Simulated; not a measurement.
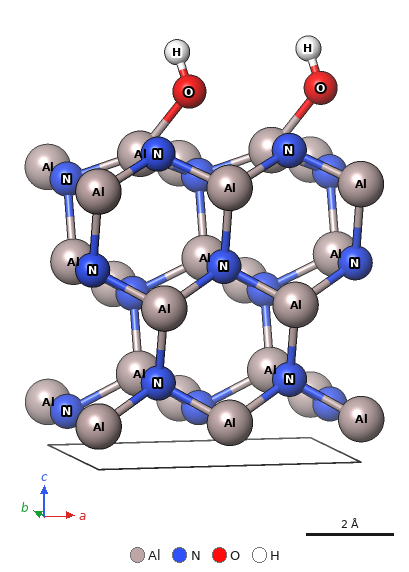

Starting structure of a slab of composition Al6HN6O (cut from the P6_3mc phase). A ball-and-stick model of the 2 × 1 repeat of the cell, outlined in the plane, without the vacuum, seen slightly off an axis.

Case: OH put at a hollow Al-N-Al site. The slab is the (1 0 0) face of AlN with OH on it. 6 atoms are held fixed.

Level of theory: DFT r2SCAN, scalar-relativistic, plane waves, PAW.

Input file:
```yaml
crystal:
  lattice:
    - [3.1066653474, 0.0, 0.0]
    - [0.0, 4.9784048409, 0.0]
    - [0.0, 0.0, 26.1577192611]
  atoms:
    - { symbol: Al, position: [0.0, 0.998307098, 0.3249518781] }
    - { symbol: "N", position: [0.0, 0.616692902, 0.3249518781] }
    - { symbol: Al, position: [0.5, 0.498307098, 0.359236864] }
    - { symbol: "N", position: [0.5, 0.116692902, 0.359236864] }
    - { symbol: Al, position: [0.5, 0.998307098, 0.427806836] }
    - { symbol: "N", position: [0.5, 0.616692902, 0.427806836] }
    - { symbol: Al, position: [0.0, 0.4963504973, 0.460063844] }
    - { symbol: "N", position: [0.0, 0.1166534307, 0.4608609968] }
    - { symbol: Al, position: [0.0, 1.0037512013, 0.5329888349] }
    - { symbol: "N", position: [0.0, 0.6223036372, 0.5305785637] }
    - { symbol: Al, position: [0.5, 0.4730790264, 0.5545836708] }
    - { symbol: "N", position: [0.5, 0.1216986195, 0.5619571001] }
    - { symbol: O, position: [0.8333333333, 0.366377955, 0.6108910299], spin: 1.0 }
    - { symbol: H, position: [0.7665553057, 0.4350739533, 0.6445331067] }
basis:
  ecutwfc: 500
kpoints:
  mp_grid: { grid: [9, 6, 1] }
hamiltonian:
  xc: r2scan
scf:
  occupations: { method: gaussian, width: 0.05 }
output:
  forces: true
  eigenvalues: true
  populations: true
  write_density: true
  write_potential: true
  elf: true
  volumetric_format: npy
magnetization:
  spin_polarized: true
relax:
  adjacent_minimum: "off"
  f_tol: 0.03
  max_steps: 70
  constraints: [{ sites: [0, 1, 2, 3, 4, 5] }]
efield:
  axis: 3
  dipole_correction: true
  ramp_width: 0.04
```

Command:
```bash
dft run input.yaml --threads 4 --pin off --max-ram 10240MiB --backend cpu --events-out ev --progress --plain --runs-dir out
```

What does the optimiser find from here?

Over 14 accepted moves (15 points after the start) the energy falls by 2.163 eV per cell of the calculation. The largest force component goes from 2.6 to 0.0071 eV/Å. 1 step only repeated the SCF at the same geometry. The largest move is that of H14, 1.87 Å within the plane. By element the largest moves are H 1.87 Å, O 1.70 Å, Al 0.38 Å, N 0.18 Å. The cell doesn't change. Among the contacts that change: Al11–O13 1.877 → 1.719 Å, Al11–N12 1.760 → 1.885 Å, N8–Al9 1.969 → 1.903 Å, N10–Al11 1.833 → 1.892 Å. Bond angles that change, for instance: N12–Al11–O13 68.5° → 119.2°, N10–Al11–O13 148.3° → 114.8°, N10–Al11–O13 85.2° → 107.9°.

Step by step:

```tsv
step	E − E(0), meV/atom	largest force component, eV/Å	note
0	0.00	2.6195	
1	-64.94	1.8417	
2	-105.09	1.0801	
3	-118.34	0.7511	
4	-129.62	0.6092	
5	-135.05	0.6260	
6	-139.90	0.3652	
7	-143.23	0.4970	
8	-146.46	0.3750	
9	-149.29	0.3182	
10	-151.68	0.2834	
11	-153.45	0.1671	
12	-154.28	0.2134	
13	-154.51	0.0230	
14	-154.51	0.0228	same geometry, SCF repeated
15	-154.53	0.0071
```

After the run, drawn alike:

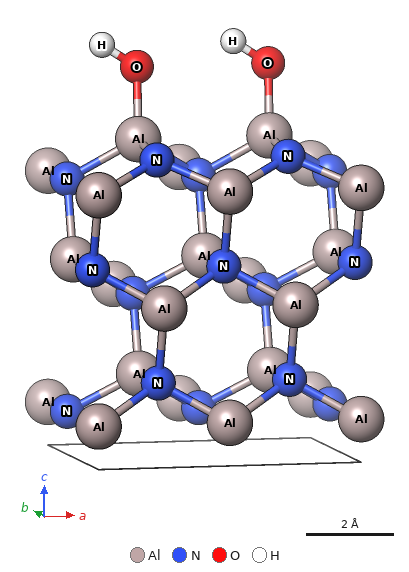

Limits of the set-up: the periodic images lie only 3.1 Å apart, so the values are limited by the cell's size.

Timing: the r2SCAN relaxation behind this (14 atoms in its input) took 20 min of wall time on 4 threads of Intel Xeon Platinum 8259CL (Skylake/Cascade Lake), with a peak memory of 2.3 GiB. The host was shared with other jobs. The program was a development build.
